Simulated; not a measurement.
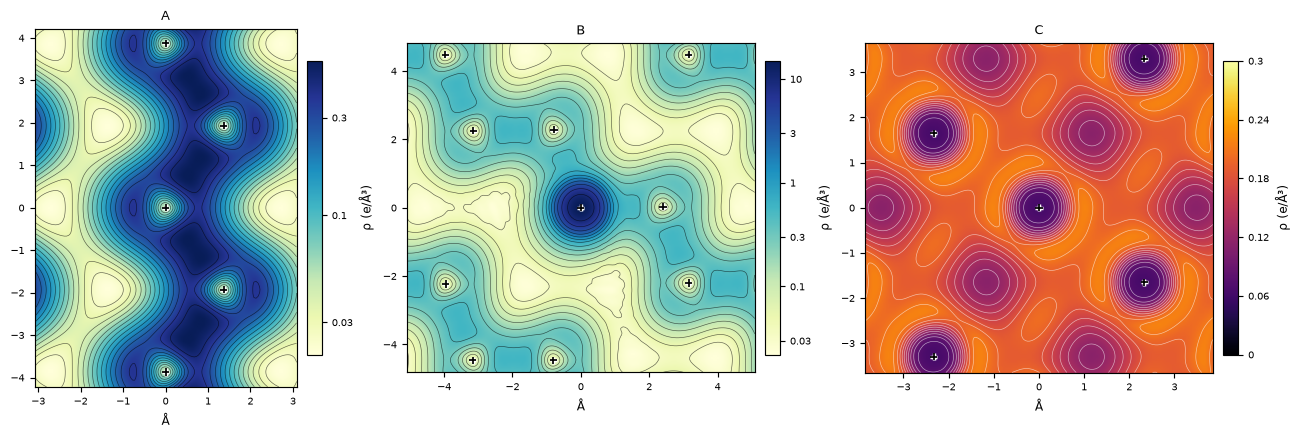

The valence pseudo-density of 3 systems, each on a plane through atoms (crosses mark nuclei in the plane).

Level of theory: DFT PBE, scalar-relativistic, plane waves, PAW.

System 1: Si, the (101) plane of the conventional cell. Space group Fd-3m; a structure from a database of computed crystals, not necessarily the ambient phase.

```
CELL_PARAMETERS angstrom
5.47009 0.00000 0.00000
0.00000 5.47009 0.00000
0.00000 0.00000 5.47009
ATOMIC_POSITIONS crystal
Si 0.25000 0.25000 0.25000
Si 0.75000 0.75000 0.25000
Si 0.75000 0.25000 0.75000
Si 0.25000 0.75000 0.75000
Si 0.00000 0.00000 0.00000
Si 0.50000 0.50000 0.00000
Si 0.50000 0.00000 0.50000
Si 0.00000 0.50000 0.50000
```

System 2: Si31Au (cell charge −1, with a compensating background) (cell with a defect), the (100) plane of the calculation cell. 

```
Au Si
1.0
     5.47009   -5.47009    5.47009
    -5.47009    5.47009    5.47009
    -5.47009   -5.47009   -5.47009
Au Si
1 31
Direct
  0.25096 0.00010 0.99966
  0.49700 0.99611 0.75441
  0.75028 0.99928 0.49979
  0.99437 0.25647 0.99878
  0.24624 0.24858 0.75043
  0.00809 0.00240 0.24952
  0.75030 0.49930 0.99978
  0.50610 0.25405 0.51242
  0.74891 0.24460 0.24920
  0.00360 0.50716 0.75003
  0.50852 0.74436 0.00085
  0.25033 0.49929 0.49980
  0.75197 0.75025 0.74679
  0.49265 0.49154 0.24529
  0.99250 0.74250 0.48717
  0.25435 0.75390 0.25289
  0.26568 0.00962 0.26207
  0.50237 0.98838 0.00479
  0.74782 0.00050 0.74982
  0.00095 0.25058 0.24943
  0.23465 0.24687 0.99499
  0.99912 0.99821 0.49612
  0.74281 0.49144 0.24264
  0.49957 0.24891 0.75695
  0.75291 0.25177 0.50352
  0.00085 0.50717 0.00015
  0.50159 0.74679 0.24986
  0.25196 0.50030 0.75014
  0.75789 0.74956 0.99949
  0.49977 0.49844 0.50052
  0.99836 0.75196 0.73731
  0.24876 0.74801 0.49910
```

System 3: Al, the (100) plane of the calculation cell. Space group Fm-3m; a structure from a database of computed crystals, not necessarily the ambient phase.

```cif
data_structure
_symmetry_space_group_name_H-M 'P 1'
_symmetry_Int_Tables_number 1
_cell_length_a 7.0003
_cell_length_b 7.0003
_cell_length_c 7.0003
_cell_angle_alpha 109.471
_cell_angle_beta 109.471
_cell_angle_gamma 109.471
_cell_volume 264.07
loop_
_atom_site_label
_atom_site_type_symbol
_atom_site_fract_x
_atom_site_fract_y
_atom_site_fract_z
_atom_site_occupancy
Al1 Al 0.25000 0.75000 0.00000 1
Al2 Al 0.50000 0.50000 0.00000 1
Al3 Al 0.75000 0.25000 0.00000 1
Al4 Al 0.75000 0.75000 0.50000 1
Al5 Al 0.00000 0.75000 0.25000 1
Al6 Al 0.25000 0.50000 0.25000 1
Al7 Al 0.50000 0.25000 0.25000 1
Al8 Al 0.75000 0.00000 0.25000 1
Al9 Al 0.00000 0.00000 0.00000 1
Al10 Al 0.50000 0.75000 0.75000 1
Al11 Al 0.75000 0.50000 0.75000 1
Al12 Al 0.00000 0.50000 0.50000 1
Al13 Al 0.25000 0.25000 0.50000 1
Al14 Al 0.50000 0.00000 0.50000 1
Al15 Al 0.00000 0.25000 0.75000 1
Al16 Al 0.25000 0.00000 0.75000 1
```

**Match each panel to its system.**

Panel A is system 1, Si: the plane holds Si. Si–Si (2.37 Å): ρ at the midpoint is about 0.56 e/Å³. Panel B is system 2, Si31Au: the plane holds Au and Si. Si–Au (2.41 Å): ρ at the midpoint is about 0.62 e/Å³. Panel C is system 3, Al: the plane holds Al. Al–Al (2.86 Å): ρ is about 0.2 e/Å³ halfway.

Wall time of the runs: PBE single point (16 atoms), 1.4 s on 4 threads of Intel Xeon 6975P-C (Granite Rapids); PBE cell relaxation (2 atoms), 2.1 s on 4 threads of Arm Neoverse N1; PBE relaxation (32 atoms), 70 s on 4 threads of Intel Xeon at 2.1 GHz (Emerald Rapids). Launch command: `dft run input.yaml --threads 4 --pin off --max-ram 8192MiB --backend cpu --events-out ev --progress --plain --runs-dir out`. Each time covers all that its run computed. The hosts were shared, so the times are rough. The program was a development build.
